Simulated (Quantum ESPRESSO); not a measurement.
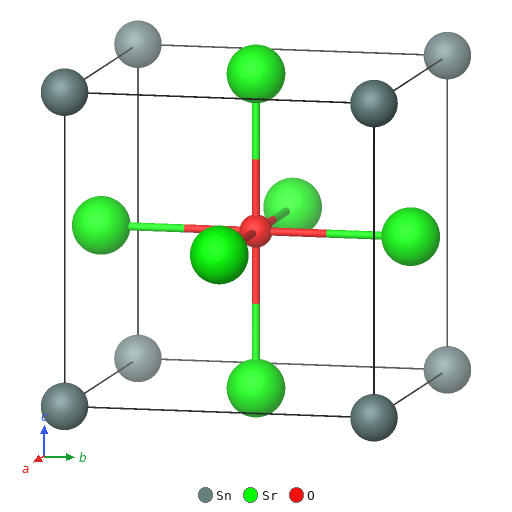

System: Sr₃SnO, space group Pm-3m (No. 221). The picture shows the conventional cell.

Input file:
```
import numpy as np
from ase.calculators.espresso import Espresso, EspressoProfile
from ase.io import read

atoms = read('POSCAR')

input_data = {
    'control': {'calculation': 'scf', 'prefix': 'pwscf', 'outdir': './tmp', 'tprnfor': True, 'tstress': True, 'disk_io': 'nowf'},
    'system': {'ecutwfc': 88.0, 'nbnd': 34, 'input_dft': 'XC-000I-000I-000I-000I-203L-233L', 'occupations': 'smearing', 'smearing': 'fd', 'degauss': 0.00367493, 'nosym': True, 'nr1': 60, 'nr2': 60, 'nr3': 60},
    'electrons': {'conv_thr': 1e-08, 'electron_maxstep': 120, 'mixing_beta': 0.5},
}
pseudopotentials = {'Sr': 'Sr_ONCV_PBE-1.2.upf', 'O': 'O_ONCV_PBE-1.2.upf', 'Sn': 'Sn_ONCV_PBE-1.2.upf'}
profile = EspressoProfile(command='pw.x', pseudo_dir='pseudo')
dft = Espresso(profile=profile, input_data=input_data, pseudopotentials=pseudopotentials, kpts=(3, 3, 3), koffset=(0, 0, 0))
from ase.calculators.mixing import SumCalculator
from dftd4.ase import DFTD4
d4 = DFTD4(method='m06l')
atoms.calc = SumCalculator([dft, d4])

from ase.eos import EquationOfState
from ase.units import GPa
cell, v, e = atoms.cell.copy(), [], []
for x in [0.94, 0.96, 0.98, 1.0, 1.02, 1.04, 1.06]:
    atoms.set_cell(cell * x ** (1 / 3), scale_atoms=True)
    v.append(atoms.get_volume() / len(atoms))
    e.append(atoms.get_potential_energy() / len(atoms))
    print(f'V {v[-1]:.6f} A^3/atom  E {e[-1]:.8f} eV/atom')
v0, e0, b0 = EquationOfState(v, e, eos='birchmurnaghan').fit()
print(f'V0 {v0:.5f} A^3/atom  E0 {e0:.6f} eV/atom  B0 {b0 / GPa:.2f} GPa')
```

Command:
```bash
OMP_NUM_THREADS=1 python run.py
```

Calculation (Quantum ESPRESSO 7.5): plane-wave DFT, no spin polarisation; energies at scaled volumes of the given cell, shape and fractions fixed, counted from the fit's minimum, third-order Birch-Murnaghan fit. Level: M06L with D4.

- k mesh: 3×3×3
- occupations: Fermi–Dirac
- smearing width: 0.05 eV
- potentials: SG15 PBE 1.2
- wave cutoff: 1197 eV
- density cutoff: 4789 eV

Predict the energy against volume. The volume takes the values 25.23, 25.77, 26.31, 26.84, 27.38, 27.92, 28.45 Å³/atom.

A third-order Birch–Murnaghan fit gives V0 = 27.39 Å³/atom, B0 = 47 GPa and B′ = 4.2. The energy is 28.77 meV/atom at volume 25.23 Å³/atom and 5.64 meV/atom at 28.45 Å³/atom; the lowest computed point is at volume 27.38 Å³/atom (−0.02 meV/atom), and no other minimum shows.

```tsv
volume (Å³/atom)	energy (meV/atom)
25.23	28.77
25.77	15.65
26.31	6.80
26.84	1.66
27.38	-0.02
27.92	1.45
28.45	5.64
```

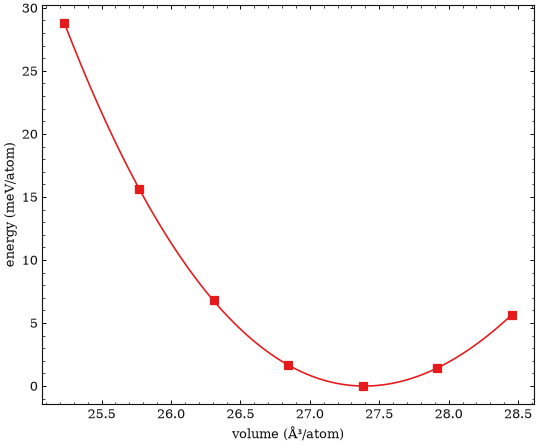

Keep in mind: potentials made for another functional.

The M06L+D4 equation of state behind this (5 atoms in its input) needed 36 min on one thread of Arm Neoverse V2. The host was shared with other jobs.
